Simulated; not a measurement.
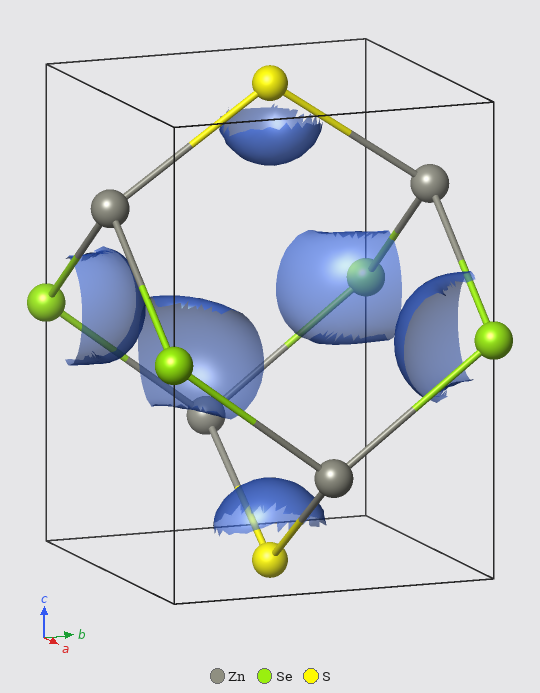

Figure. Zn2SeS. Where the hole sits when 0.25 electron is taken from the 4-atom cell of the calculation (uniform compensating background, atoms fixed); the change of density for each carrier, counted positive where the carrier is: blue surfaces at +0.03, none at −0.03 1/Å³, in the conventional cell seen slightly off an axis (the regions close to the nuclei are left out). Cores are masked to 0.8 Å (Zn), 0.8 Å (Se) and 0.7 Å (S).

Space group P-4m2; the calculation finds a residual pressure of about 2 GPa at this fixed cell. The cell comes from a database of computed structures, not from a measurement.

Level of theory: DFT PBE, scalar-relativistic, plane waves, PAW.

In a PAW calculation such maps are meaningful between the atoms, not at the nuclei.

```
Zn Se S
1.0
     3.90929    0.00000    0.00000
     0.00000    3.90929    0.00000
     0.00000    0.00000    5.52212
Zn Se S
2 1 1
Cartesian
  1.9546 0.0000 4.2137
  0.0000 1.9546 1.3084
  0.0000 0.0000 2.7611
  1.9546 1.9546 0.0000
```

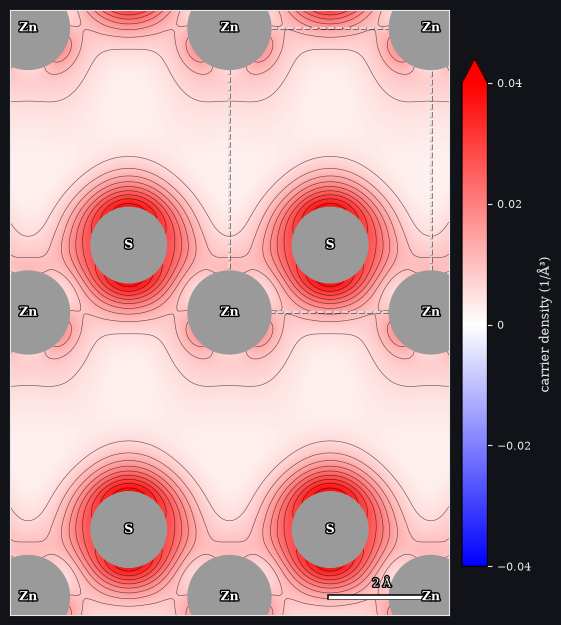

The same field as a map on the (100) plane of the conventional cell, with grey discs over the atomic cores.

> Describe the change of density.

Summed over atomic cells sized by the Bader volumes, the hole divides as Se about 45 %, S about 30 % and Zn about 25 %; these cells fill 35 % (Zn), 35 % (Se) and 30 % (S) of the volume, so no element is strongly preferred.
- Over the whole cell, outside the cores, it is densest at the edge of the masked core of Se.
- The counter-flow of charge adds up to under 0.1 e for each carrier.
- These are shares of the net change, screening included; the states that take the carrier can be more concentrated.
- This is very heavy doping, far beyond the dilute limit.

Run times: 95 s (hole) and 100 s (base cell), on 1 thread of Arm Neoverse N1, on a shared host.
